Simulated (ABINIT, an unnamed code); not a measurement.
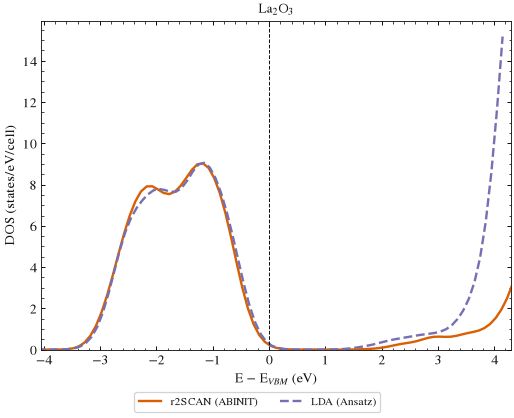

Total densities of states of La₂O₃, space group P321 (No. 150), 5 atoms in the cell (a = 6.370 Å, c = 3.290 Å (hexagonal axes)), by two methods on the same cell. The DOS curves are built from the levels of the k mesh with Gaussians 0.55 eV wide, which also blur the band edges; ripples of that width can come from the mesh. Each is counted from its own valence-band top.

Q: How do the methods compare?

A: r2SCAN (ABINIT) gives a gap of 1.94 eV and LDA (unnamed code) gives a gap of 1.50 eV.

Settings. r2SCAN (ABINIT): JTH PAW PBE v2.0, no spin polarisation, no spin-orbit coupling, 4×4×7 k mesh, 762 eV cutoff, Fermi-Dirac smearing of 0.05 eV (ABINIT 10.8.3 (patched build)). LDA (unnamed code): unnamed-code PAW, no spin polarisation, no spin-orbit coupling, 5×5×8 k mesh, 420 eV cutoff, Fermi-Dirac smearing of 0.05 eV (unnamed code).

Gaps are the smallest over all k points computed. The two runs differ in program as well. The cell is at −5 GPa in LDA (unnamed code) and −0 GPa in r2SCAN (ABINIT). Spin-orbit coupling is left out, which matters for La. The PAW data sets were made with another functional. Semilocal functionals put the empty 4f levels of La too low. LDA, GGA and most meta-GGA functionals understate gaps. The usual form of La2O3 is the A type (P-3m1). r2SCAN (ABINIT): the mesh misses the band edges, which the band path finds closer together.

Wall-clock times with 5 atoms in the input: LDA band structure in the unnamed code, 30 s on one thread of Intel Xeon at 2.3 GHz. The hosts were shared, and the unnamed code was a development build.
